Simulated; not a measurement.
# BaAlSi (P-6m2): reference runs

Aim: a first look at BaAlSi with PBE, on the cell as given and on a disturbed one.

Everything below comes from runs of the program. Logs are shortened: lines on timing, memory, paths and dates and some standing lists are left out, and cuts for length are marked.

## (1) The structure

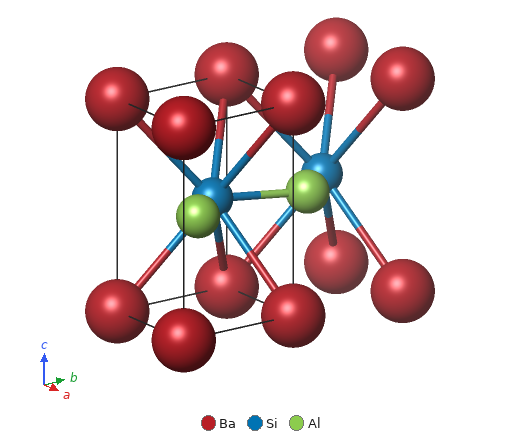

The structure, seen slightly off an axis (barium red, silicon blue, aluminium green).

The cell comes from a database or a generator and needn't be the stable form of this composition.

## (2) Single point, PBE

The input, input.yaml:

```yaml
crystal:
  lattice:
    - [4.307614419, 0.0, 0.0]
    - [-2.1538072095, 3.7305035166, 0.0]
    - [0.0, 0.0, 5.22585497]
  atoms:
    - { symbol: Ba, position: [0.0, 0.0, 0.0] }
    - { symbol: Si, position: [0.3333333333, 0.6666666667, 0.5] }
    - { symbol: Al, position: [0.6666666667, 0.3333333333, 0.5] }
hamiltonian:
  xc: pbe
  pseudopotentials: { kind: paw }
kpoints:
  mp_grid: { grid: [7, 7, 5] }
scf:
  occupations: { method: fermi_dirac, width: 0.05 }
output:
  forces: true
  stress: true
  eigenvalues: true
```

Potentials or basis: built-in PAW.

Run with:

```console
$ dft run input.yaml --threads 2 --pin off --max-ram 5120MiB --backend cpu --events-out ev --progress --plain --runs-dir out
```

The log of the run:

```text
Warning: RAYON_NUM_THREADS=2 ignored (pool sized by the plan → 2); use --threads N
Engine: dft, aarch64-unknown-linux-gnu
Pseudopotentials: kind: paw
Pseudopotential: Ba, paw, valence charge 10, recommended cutoff 420 eV (normal), Ba.paw
Pseudopotential: Si, paw, valence charge 4, recommended cutoff 420 eV (normal), Si.paw
Pseudopotential: Al, paw, valence charge 3, recommended cutoff 420 eV (normal), Al.paw
Functional definition: PBE
  parameter kappa = 0.804
  parameter beta = 0.06672455060314922
  exchange = pbe_x(kappa = kappa, mu = beta*pi^2/3)
  correlation = pbe_c(beta = beta)
Crystal: 3 atoms, lattice volume = 83.977 Å³
Basis set: ecut = 420 eV, 1607 PW (Γ), exchange–correlation on 60×60×72 points (8 copies of the dense FFT grid, shifted against one another)
Bands: 13, of which v1, the nominal top of the filled ones, is band 9 counted from 1 (8 counted from 0)
Symmetry: 12 space group operations
Space group: P-6m2 (ITA 187), of the structure as read, at distance tolerance 4.4e-5 Å
k-points: 24 of 245 (time reversal used)
Non-local potential: Ba, projectors of the file, l = 0: 3, l = 1: 2, l = 2: 2, l = 3: 2
Non-local potential: Si, projectors of the file, l = 0: 2, l = 1: 2, l = 2: 2
Non-local potential: Al, projectors of the file, l = 0: 2, l = 1: 2, l = 2: 1
PAW form: soft (Blöchl's): semilocal exchange-correlation on the pseudo side does not see the compensation charge
PAW one-centre angular grid: Ba, 194 points (default); XC on 64 Gauss nodes
PAW one-centre angular grid: Si, 110 points (default); XC on 64 Gauss nodes
PAW one-centre angular grid: Al, 110 points (default); XC on 64 Gauss nodes
Initial density: superposition of atomic densities (neutral atoms: chi_scale 0, normalization atom), corrected by the library's trained network
Initial wavefunctions: pseudopotential atomic-orbital guess
Functional: x = pbe(κ = 0.804, μ = 0.2195149727645171), c = pbe(β = 0.06672455060314922)
SCF iter   1: F=—  HF=-7124.056161 eV  |F-HF|=—  |Δ(HF+E_count)|=         —  Δρ=2.84e-3  dr2=2.31e-2  ethr=1.77e-3  ⟨swp⟩=7.5  Hψ=2372  notcnv=0
preconditioner: auto → Kerker (q_TF=auto, 2.091 Å⁻¹)  [metal: Δε(μ)=0.076 eV  Ē_g=9.924 eV  σ=0.050 eV  W_gap=0.34  n_scr=20 (ndim 8)  ℏωp=15.7 eV  f_vac=0.000  D(μ)=1.51/eV (n_scr^D=8)]
SCF iter   2: F=—  HF=-7124.052083 eV  |F-HF|=—  |Δ(HF+E_count)|=   4.08e-3  Δρ=1.77e-3  dr2=9.79e-3  ethr=1.36e-4  ⟨swp⟩=1.3  Hψ=515  notcnv=0
SCF iter   3: F=—  HF=-7124.049812 eV  |F-HF|=—  |Δ(HF+E_count)|=   2.27e-3  Δρ=4.52e-4  dr2=3.36e-4  ethr=5.76e-5  ⟨swp⟩=2.0  Hψ=417  notcnv=0
SCF iter   4: F=—  HF=-7124.049786 eV  |F-HF|=—  |Δ(HF+E_count)|=   2.62e-5  Δρ=1.59e-4  dr2=8.27e-5  ethr=1.98e-6  ⟨swp⟩=2.0  Hψ=413  notcnv=0
SCF iter   5: F=—  HF=-7124.049758 eV  |F-HF|=—  |Δ(HF+E_count)|=   2.77e-5  Δρ=3.20e-5  dr2=1.56e-6  ethr=4.87e-7  ⟨swp⟩=2.6  Hψ=458  notcnv=0
SCF iter   6: F=-7124.049758 eV  HF=-7124.049758 eV  |F-HF|=1.27e-8  |Δ(HF+E_count)|=   2.78e-7  Δρ=7.62e-6  dr2=8.70e-8  ethr=5.88e-10  ⟨swp⟩=4.8  Hψ=1904  notcnv=0
SCF 1 converged in 6 iterations: F = -7124.049758 eV  dr2 = 8.70e-8
SCF converged after 6 iterations
Free energy (F): -7124.049758 eV
Harris-Foulkes:  -7124.049758 eV  (|F-HF|=1.27e-8)
Internal energy: -7124.036668 eV  (E = F + TS)
E sigma→0 (E₀):  -7124.043213 eV
Entropy (-TS):   -0.013090 eV (-4.363 meV/atom)
Fermi energy:    7.413862 eV
--- Per-component energies (eV) ---
  E_band       = -40.870753
  E_kinetic    = 229.907696
  E_local      = -316.886822  (includes V_loc(G=0)·N_el)
  E_nonlocal   = 93.210195
  E_hartree    = 102.580193
  E_xc         = -262.217081
  E_vxc        = -210.354536  (∫ρ·V_xc dr)
  E_paw        = -6205.964992  (= ΣΔE_a)
  E_vpaw       = -41.907795  (= ΣTr[D̂ρ^β])
  E_aug_tail   = 0.000003  (compensation charges beyond the density's cutoff)
  E_ewald      = -764.665859
  E_smearing   = -0.013090  (= −TS)
  E_closure    = -0.000000  (closes the sum)
  Σ components = -7124.049758   (vs F -7124.049758, Δ=0.00e0)
--- Forces (eV/Å), atoms counted from 1 ---
  atom   1  Ba    -0.00000000     0.00000000     0.00000000
  atom   2  Si     0.00000000     0.00000000     0.00000000
  atom   3  Al     0.00000000     0.00000000     0.00000000
  max |Σ_I F_I| component: 9.25e-18 eV/Å
--- Stress (GPa, compression-positive) ---
        0.112786       0.000000       0.000000
        0.000000       0.112786       0.000000
        0.000000       0.000000      -0.629142
  P = ⅓ Tr σ = -0.1345 GPa (-1.345 kbar)
--- Band table (eV; the first three rows and the last of 24) ---
  k-point 0: bands = ["-20.3880", "-5.7263", "-5.3946", "-5.3946", "-1.8152", "5.9444", "6.3112", "6.3112", "7.0113", "8.1803", "9.9837", "9.9837", "11.2140"]
  k-point 1: bands = ["-20.3869", "-5.8181", "-5.3919", "-5.3919", "-1.5715", "5.0077", "6.3866", "6.3866", "7.9573", "8.3406", "9.4108", "9.4108", "10.5197"]
  k-point 2: bands = ["-20.3853", "-5.9532", "-5.3875", "-5.3875", "-1.1524", "4.0986", "6.5235", "6.5235", "8.5774", "8.9429", "8.9429", "9.1964", "9.7783"]
  k-point 23: bands = ["-20.3352", "-5.8388", "-5.6933", "-5.6867", "-0.1187", "1.9826", "4.4722", "6.2994", "7.1374", "10.3501", "10.6218", "11.0848", "11.3406"]
```

It took 1.8 s on 2 threads of Arm Neoverse V1, shared host; peak memory 0.35 GiB.

What came out:

| Item | Value |
| --- | --- |
| Free energy | -7124.0498 eV |
| Pressure | -0.1 GPa |
| Band gap on the k mesh | none (metal or under the smearing width) |

Levels at points of the mesh, in eV from the Fermi level:
```tsv
k point	band 6	band 7	band 8	band 9	band 10	band 11
(0.00, 0.00, 0.00)	-1.47	-1.10	-1.10	-0.40	0.77	2.57
```

The run has no spin-orbit coupling, so splittings on Ba are missing.

## (3) Single point, PBE (atoms moved at random, drawn with an rms of 0.05 Å)

Edit input.yaml of step 2 so:

```diff
@@ -6,5 +6,5 @@
   atoms:
-    - { symbol: Ba, position: [0.0, 0.0, 0.0] }
-    - { symbol: Si, position: [0.3333333333, 0.6666666667, 0.5] }
-    - { symbol: Al, position: [0.6666666667, 0.3333333333, 0.5] }
+    - { symbol: Ba, position: [0.003992, -0.008348, 0.008693] }
+    - { symbol: Si, position: [0.326195, 0.660349, 0.504644] }
+    - { symbol: Al, position: [0.668427, 0.338968, 0.494897] }
 hamiltonian:
```

Potentials or basis: built-in PAW.

Run with:

```console
$ dft run input.yaml --threads 2 --pin off --max-ram 5120MiB --backend cpu --events-out ev --progress --plain --runs-dir out
```

The log of the run:

```text
Warning: RAYON_NUM_THREADS=2 ignored (pool sized by the plan → 2); use --threads N
[... 10 set-up lines as earlier in the session ...]
Crystal: 3 atoms, lattice volume = 83.977 Å³
Basis set: ecut = 420 eV, 1607 PW (Γ), exchange–correlation on 60×60×72 points (8 copies of the dense FFT grid, shifted against one another)
Bands: 13, of which v1, the nominal top of the filled ones, is band 9 counted from 1 (8 counted from 0)
Symmetry: 1 space group operations
Space group: P1 (ITA 1), of the structure as read, at distance tolerance 4.4e-5 Å
k-points: 123 of 245 (time reversal used)
[... 10 set-up lines as earlier in the session ...]
SCF iter   1: F=—  HF=-7124.038832 eV  |F-HF|=—  |Δ(HF+E_count)|=         —  Δρ=2.82e-3  dr2=2.25e-2  ethr=1.77e-3  ⟨swp⟩=7.4  Hψ=12286  notcnv=0
preconditioner: auto → Kerker (q_TF=auto, 2.091 Å⁻¹)  [metal: Δε(μ)=0.017 eV  Ē_g=9.918 eV  σ=0.050 eV  W_gap=0.08  n_scr=20 (ndim 8)  ℏωp=15.7 eV  f_vac=0.000  D(μ)=1.52/eV (n_scr^D=8)]
SCF iter   2: F=—  HF=-7124.034860 eV  |F-HF|=—  |Δ(HF+E_count)|=   3.97e-3  Δρ=1.75e-3  dr2=9.48e-3  ethr=1.32e-4  ⟨swp⟩=1.3  Hψ=2625  notcnv=0
SCF iter   3: F=—  HF=-7124.032674 eV  |F-HF|=—  |Δ(HF+E_count)|=   2.19e-3  Δρ=4.46e-4  dr2=3.26e-4  ethr=5.57e-5  ⟨swp⟩=2.0  Hψ=2143  notcnv=0
SCF iter   4: F=—  HF=-7124.032649 eV  |F-HF|=—  |Δ(HF+E_count)|=   2.50e-5  Δρ=1.56e-4  dr2=7.95e-5  ethr=1.92e-6  ⟨swp⟩=2.0  Hψ=2112  notcnv=0
SCF iter   5: F=—  HF=-7124.032617 eV  |F-HF|=—  |Δ(HF+E_count)|=   3.18e-5  Δρ=3.20e-5  dr2=1.65e-6  ethr=4.68e-7  ⟨swp⟩=2.7  Hψ=2453  notcnv=0
SCF iter   6: F=-7124.032617 eV  HF=-7124.032617 eV  |F-HF|=4.96e-9  |Δ(HF+E_count)|=   2.40e-7  Δρ=7.66e-6  dr2=9.34e-8  ethr=5.88e-10  ⟨swp⟩=5.0  Hψ=9890  notcnv=0
SCF 1 converged in 6 iterations: F = -7124.032617 eV  dr2 = 9.34e-8
SCF converged after 6 iterations
Free energy (F): -7124.032617 eV
Harris-Foulkes:  -7124.032617 eV  (|F-HF|=4.96e-9)
Internal energy: -7124.019433 eV  (E = F + TS)
E sigma→0 (E₀):  -7124.026025 eV
Entropy (-TS):   -0.013184 eV (-4.395 meV/atom)
Fermi energy:    7.409420 eV
--- Per-component energies (eV) ---
  E_band       = -40.880847
  E_kinetic    = 229.942757
  E_local      = -317.215482  (includes V_loc(G=0)·N_el)
  E_nonlocal   = 93.232597
  E_hartree    = 102.720706
  E_xc         = -262.229230
  E_vxc        = -210.369845  (∫ρ·V_xc dr)
  E_paw        = -6205.970466  (= ΣΔE_a)
  E_vpaw       = -41.912433  (= ΣTr[D̂ρ^β])
  E_aug_tail   = 0.000002  (compensation charges beyond the density's cutoff)
  E_ewald      = -764.500317
  E_smearing   = -0.013184  (= −TS)
  E_closure    = 0.000000  (closes the sum)
  Σ components = -7124.032617   (vs F -7124.032617, Δ=0.00e0)
--- Forces (eV/Å), atoms counted from 1 ---
  atom   1  Ba    -0.10264867     0.07770596    -0.15783339
  atom   2  Si     0.16511824     0.33224451     0.04498168
  atom   3  Al    -0.06246691    -0.40995183     0.11283937
  max |Σ_I F_I| component: 1.23e-5 eV/Å
--- Stress (GPa, compression-positive) ---
        0.565741       0.256060       0.055680
        0.256059      -0.176729      -0.010653
        0.055680      -0.010653      -0.567488
  P = ⅓ Tr σ = -0.0595 GPa (-0.595 kbar)
--- Band table (eV; the first three rows and the last of 123) ---
  k-point 0: bands = ["-20.3886", "-5.7287", "-5.3982", "-5.3934", "-1.8142", "5.9384", "6.2138", "6.4109", "7.0131", "8.1760", "9.8719", "10.0779", "11.1763"]
  k-point 1: bands = ["-20.3875", "-5.8205", "-5.3955", "-5.3907", "-1.5705", "5.0052", "6.2864", "6.4887", "7.9533", "8.3363", "9.3216", "9.4911", "10.4958"]
  k-point 2: bands = ["-20.3858", "-5.9556", "-5.3911", "-5.3863", "-1.1513", "4.0972", "6.4161", "6.6307", "8.5734", "8.8562", "9.0256", "9.1915", "9.7663"]
  k-point 122: bands = ["-20.3469", "-5.8653", "-5.6670", "-5.5602", "-0.4609", "2.6089", "4.8795", "5.9080", "7.5123", "8.7754", "9.8115", "10.5293", "11.5518"]
```

It took 7.6 s on 2 threads of Arm Neoverse V1, shared host; peak memory 0.47 GiB.

Results:

| Property | Result |
| --- | --- |
| Free energy | -7124.0326 eV |
| Pressure | -0.1 GPa |
| Largest force | 0.430 eV/Å |
| Band gap on the k mesh | none (metal or under the smearing width) |

Forces in eV/Å, atoms in the order of the input:
```
Ba  -0.103  0.078 -0.158
Si   0.165  0.332  0.045
Al  -0.062 -0.410  0.113
```

The run has no spin-orbit coupling, so splittings on Ba are missing.
